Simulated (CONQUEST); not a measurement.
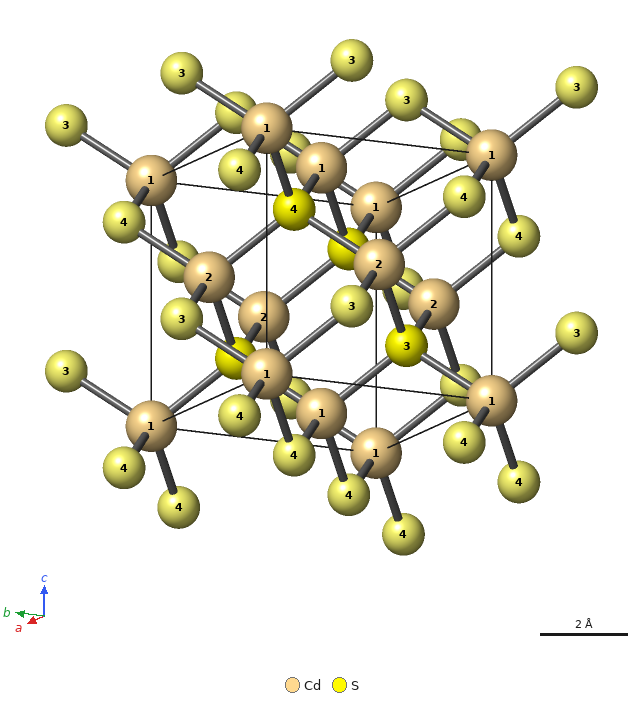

The structure as given in the input (ball-and-stick view of the cell 2 times as large as that of the calculation, set on its symmetry axes, seen at an oblique angle; neighbours outside the cell are drawn fainter; atoms are numbered from 1 in the order of the input). Near neighbours in the crystal (not all of them lie inside the picture): Cd has 4 S at 2.53 Å; S has 4 Cd at 2.53 Å.

Single-point calculation of CdS

- system: CdS (F-43m, 4 atoms in the cell)
- method: Kohn-Sham DFT of a periodic cell, PBEint, PseudoDojo NC PBEsol, no spin polarisation (CONQUEST 1.3)

The structure derives from an entry of the Crystallography Open Database.

## Output
```
Simulation cell dimensions:     4.1246 A  x     4.1246 A  x     5.8330 A

      Atomic coordinates (A )
         Atom         X         Y         Z  Species
            1    0.0000    0.0000    0.0000        1
            2    3.8971    3.8971    5.5114        1
            3    0.0000    3.8971    2.7557        2
            4    3.8971    0.0000    8.2671        2

         Monkhorst-Pack mesh:   6 x   6 x   4 gamma-centred
        This calculation includes non-local pseudopotentials,
         with a maximum core radius of      6.68472097

    Job title: CdS
    Job to be run: static calculation

    Ground state search:
      Support functions represented with PAO basis
      1:1 PAO to SF mapping
      Non-spin-polarised electrons
      Solving for the K matrix using diagonalisation
      Using Fermi-Dirac smearing

    Integration grid size:     32 x   32 x   48

    Integration grid spacing:  0.129 A  x 0.129 A  x 0.122 A

    Number of species:  2
    --------------------------------------------------------
    |   #  mass (au)  Charge (e)  SF Rad (A )  NSF  Label  |
    --------------------------------------------------------
    |   1    112.410      20.000        3.738   19  Cd     |
    |   2     32.070       6.000        3.351   13  S      |
    --------------------------------------------------------
          SCF tolerance:                 0.00000100
          SCF iterations:               100

    LibXC version:  6. 2. 2
    Using the GGA functional PBE for hybrid interfaces
    Using the GGA functional PBE for hybrid interfaces

           radial cut-off to be used is taken to be max PAO cut-off radius for this species:    6.684721

           greatest ang. mom. for making density from PAOs:  2

           radial cut-off to be used is taken to be max PAO cut-off radius for this species:    6.083497

           greatest ang. mom. for making density from PAOs:  2
    Minimum blocs/proc is      768. Maximum blocs/proc is      768
    set_atom_dens: In set_atomic_density, electrons :      52.000000000000
 matrix_size & matrix_size_padH =           64          64

    Screened ion int: energy:    -307.096417886835 Ha

    new_SC_potl: Starting.  Tolerance:  0.10000E-05

    PulayMixSC: Starting Pulay mixing, A_up =  0.500 A_dn =  0.500
    PulayMixSC: Spin non-polarised calculation.
          Harris-Foulkes Energy            :      -372.510608877304151 Ha
          GroundState Energy (E-(1/2)TS)   :      -372.510608983290638 Ha
          Free Energy (E-TS)               :      -372.510609089277182 Ha
          DFT Total Energy                 :      -372.426029533548672 Ha
          Total number of electrons        :        51.999999999999723
    PulayMixSC: Pulay iteration     1 residual:              0.19803E-02
          Harris-Foulkes Energy            :      -372.476910476637499 Ha
          GroundState Energy (E-(1/2)TS)   :      -372.476913118165101 Ha
          Free Energy (E-TS)               :      -372.476915759692758 Ha
          DFT Total Energy                 :      -372.472543949535350 Ha
          Total number of electrons        :        52.000019559493637
    PulayMixSC: Pulay iteration     2 residual:              0.88037E-03
          Harris-Foulkes Energy            :      -372.475040895992549 Ha
          GroundState Energy (E-(1/2)TS)   :      -372.475042387849442 Ha
          Free Energy (E-TS)               :      -372.475043879706334 Ha
          DFT Total Energy                 :      -372.474895934238077 Ha
          Total number of electrons        :        52.000029001227830
    PulayMixSC: Pulay iteration     3 residual:              0.38717E-03
          Harris-Foulkes Energy            :      -372.474908950971553 Ha
          GroundState Energy (E-(1/2)TS)   :      -372.474910439259247 Ha
          Free Energy (E-TS)               :      -372.474911927546884 Ha
          DFT Total Energy                 :      -372.474908127145341 Ha
          Total number of electrons        :        52.000042689293259
    PulayMixSC: Pulay iteration     4 residual:              0.14643E-04
          Harris-Foulkes Energy            :      -372.474908290532426 Ha
          GroundState Energy (E-(1/2)TS)   :      -372.474909778746223 Ha
          Free Energy (E-TS)               :      -372.474911266959964 Ha
          DFT Total Energy                 :      -372.474908199508377 Ha
          Total number of electrons        :        52.000043275848064
    PulayMixSC: Pulay iteration     5 residual:              0.55315E-05
          Harris-Foulkes Energy            :      -372.474908211569812 Ha
          GroundState Energy (E-(1/2)TS)   :      -372.474909700218689 Ha
          Free Energy (E-TS)               :      -372.474911188867623 Ha
          DFT Total Energy                 :      -372.474908211451861 Ha
          Total number of electrons        :        52.000043988008571
    PulayMixSC: Pulay iteration     6 residual:              0.23393E-06
    PulayMixSC: Reached SCF tolerance of  0.23393E-06 after      6 iterations
      | Number of electrons      =        52.000044
      |* band energy as 2Tr[K.H] =       -60.729165801000654 Ha
      |  screened ion-ion energy =      -307.096417886834672 Ha
      |  Ha correction           =         1.658296240808688 Ha
      |  XC correction           =        -6.307622125996331 Ha
      | GS Energy as E-(1/2)TS   =      -372.474909700218689 Ha
      | Free Energy as E-TS      =      -372.474911188867623 Ha
      |* Harris-Foulkes energy   =      -372.474908211569812 Ha
      |* DFT total energy        =      -372.474908211451861 Ha
      |  estimated accuracy      =        -0.000000000117950 Ha

    force: Forces on atoms (Ha/A )
    force:  Atom   X              Y              Z
    force:     1   0.0000000000   0.0000000000  -0.0000000000
    force:     2  -0.0000000000  -0.0000000000  -0.0000000000
    force:     3  -0.0000000000  -0.0000000000   0.0000000000
    force:     4  -0.0000000000  -0.0000000000  -0.0000000000

    force: Maximum force :        0.00000000(Ha/A ) on atom         1 in z direction
    force: Force Residual:        0.00000000 Ha/A
    force: Total stress:         -2.01399560     0.00000000     0.00000000 GPa
                             0.00000000    -2.01399560     0.00000000
                             0.00000000     0.00000000    -1.96147009
    force: Average pressure:      1.99648710 GPa

    force: Finished force
    get_E_and_F: Change in energy during last step of electronic optimisation:  0.78963E-07

    BIBLIOGRAPHY: Please consider citing the following references in the conquest.bib file

    CONQUEST:         Bowler2002pt, Miyazaki2004, Nakata2020
    Basis:            Bowler2019
    DM:               Bowler:2006xr
    Pseudopotentials: Hamann2013, Bowler2019
    XC references from LibXC:

    Warnings written to file Conquest_warnings; please check
```

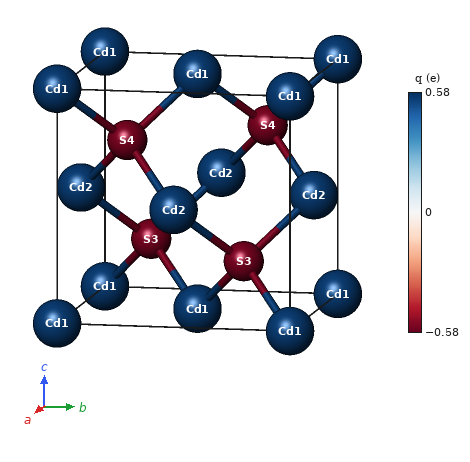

Mulliken charges, as the colour of each atom (ball-and-stick view of the cell 2 times as large as that of the calculation, set on its symmetry axes, seen slightly off an axis; atoms are numbered from 1 in the order of the input). By element: Cd +0.55 and S −0.55 e.

The run was set up as follows.

## Input file
```
IO.Title CdS
IO.Coordinates coords.dat
IO.FractionalAtomicCoords T
IO.Iprint 2
IO.Iprint_init 1
General.NumberOfSpecies 2
General.PseudopotentialType hamann
General.DistanceUnits A
General.FunctionalType -60062
General.DifferentFunctional T
AtomMove.TypeOfRun static
AtomMove.FullStress T
Grid.GridCutoff 80
DM.SolutionMethod diagon
Diag.MPMesh T
Diag.GammaCentred T
Diag.MPMeshX 6
Diag.MPMeshY 6
Diag.MPMeshZ 4
Diag.kT 0.00367493
minE.SCTolerance 1e-6
SC.MaxIters 100
IO.AtomChargeOutput T
%block ChemicalSpeciesLabel
1 112.410 Cd
2 32.070 S
%endblock
```

Run as:
```bash
Conquest
```

## Summary

- outcome: converged
- space group (tolerance 0.01 Å): F-43m (216)
- electrons treated: 52
- free energy: −10135.5587 eV
- Fermi energy: −4.519 eV
- gap on the k-point mesh: 1.28 eV
- pressure: 2.00 GPa
- largest force (length of the vector): under 0.001 eV/Å
- hardware: 1 thread of Intel Xeon @ 2.50GHz (Skylake/Cascade Lake), 64 GiB of memory available, shared host
- wall time: 45 s
- peak memory: 0.3 GiB

## Remarks

Further notes kept with the run: read_and_write: Functional in input file differs to pseudopotential but proceeding: -60062 -116133. Points of doubt noted for this run: output prints bohr positions as angstrom; potential of other functional.
